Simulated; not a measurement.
A periodic structure is given below.

```
CELL_PARAMETERS angstrom
5.25220 0.00000 0.00000
0.00000 8.07230 0.00000
0.00000 0.00000 7.63690
ATOMIC_POSITIONS crystal
Cd 0.50000 0.34847 0.00017
Cd 0.50000 0.65153 0.50017
Te 0.50000 0.68219 0.12483
Te 0.50000 0.31781 0.62483
Cd 0.00000 0.84847 0.00017
Cd 0.00000 0.15153 0.50017
Te 0.00000 0.18219 0.12483
Te 0.00000 0.81781 0.62483
```

> Before looking at a picture, describe the arrangement of atoms.

Composition: CdTe. The symmetry is that of Cmc2_1 (No. 36), on a base-centred orthorhombic lattice. Content of the cell: 4 Cd, 4 Te (Z = 4). The polyhedra are CdTe4 tetrahedra; they share corners. The coordination shell of Cd holds four Te in a distorted tetrahedral arrangement at 2.86 to 3.10 Å. Around each Te lie four Cd in a distorted tetrahedral arrangement at 2.86 to 3.10 Å. The bonds build a three-dimensional framework.

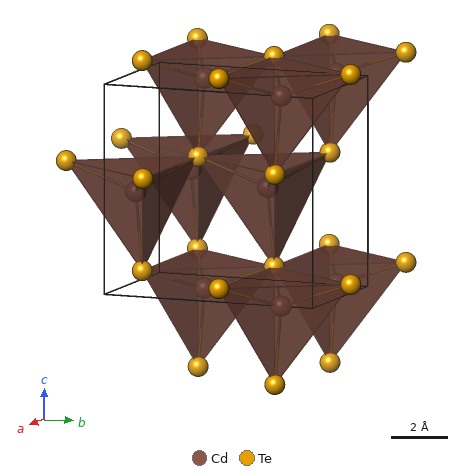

The crystal in a polyhedral representation, seen slightly off an axis. The conventional unit cell is outlined; an atom on or near a face, edge or corner is repeated at each equivalent position. Some neighbours outside the box are added. Colours: cadmium brown, tellurium orange.

The structure comes from a structure listed in the Materials Project. The cell was then strained or its atoms displaced on purpose. It was run through an electronic-structure code as a DFT input.

Cost: the PBE single point behind this (4 atoms in its input) took 11 s of wall time on one thread of Intel Xeon at 2.7 GHz, with a peak memory of 0.42 GiB. The command was `dft run input.yaml --threads 1 --pin off --max-ram 2560MiB --backend cpu --events-out ev --progress --plain --runs-dir out`. The host was shared with other jobs. The program was a development build.
